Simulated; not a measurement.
System: a (100) slab cut from YTe (Fm-3m), ended by YTe planes, 8 atoms in the cell. Starting structure of the relaxation:

```yaml
crystal:
  lattice:
    - [4.36143, 0.00000, 0.00000]
    - [0.00000, 4.36143, 0.00000]
    - [0.00000, 0.00000, 24.25200]
  atoms:
    - { symbol: Y, position: [0.50000, 0.50000, 0.30925] }
    - { symbol: Te, position: [0.00000, 0.00000, 0.30925] }
    - { symbol: Y, position: [0.00000, 0.00000, 0.43642] }
    - { symbol: Te, position: [0.50000, 0.50000, 0.43642] }
    - { symbol: Y, position: [0.50000, 0.50000, 0.56358] }
    - { symbol: Te, position: [0.00000, 0.00000, 0.56358] }
    - { symbol: Y, position: [0.00000, 0.00000, 0.69075] }
    - { symbol: Te, position: [0.50000, 0.50000, 0.69075] }
```

Computed with an electronic-structure code: DFT PBE, scalar-relativistic, plane waves, PAW, no spin polarisation, 8×8×1 k mesh, Gaussian smearing of 0.1 eV.

What does the potential across the slab give for the work function?

The work function is 3.28 eV, the same on both faces. The two vacuum levels agree, so the slab has no net dipole along its normal. The outermost atoms are 10.2 Å apart, which leaves 14.1 Å of vacuum in a cell 24.3 Å high.

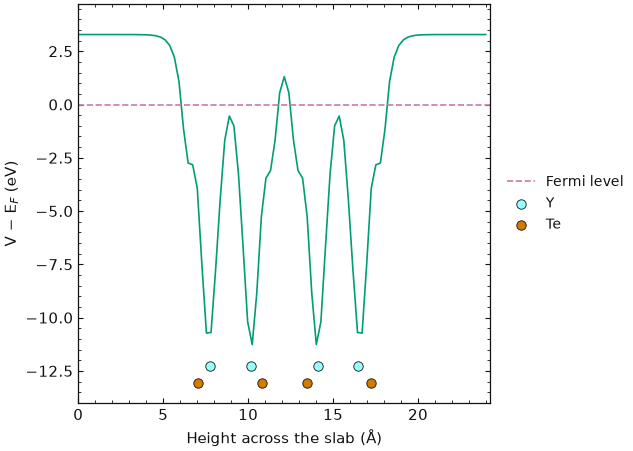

Plane-averaged electrostatic potential energy of an electron across the slab; circles at the bottom mark the heights of the atoms (positions after relaxation).

Run time: the PBE relaxation behind this (8 atoms in its input) took 8.3 min of wall time on one thread (processor not recorded). Command: `dft run input.yaml --threads 1 --pin off --max-ram 3072MiB --backend cpu --events-out ev --progress --plain --runs-dir out`. The program was a development build.
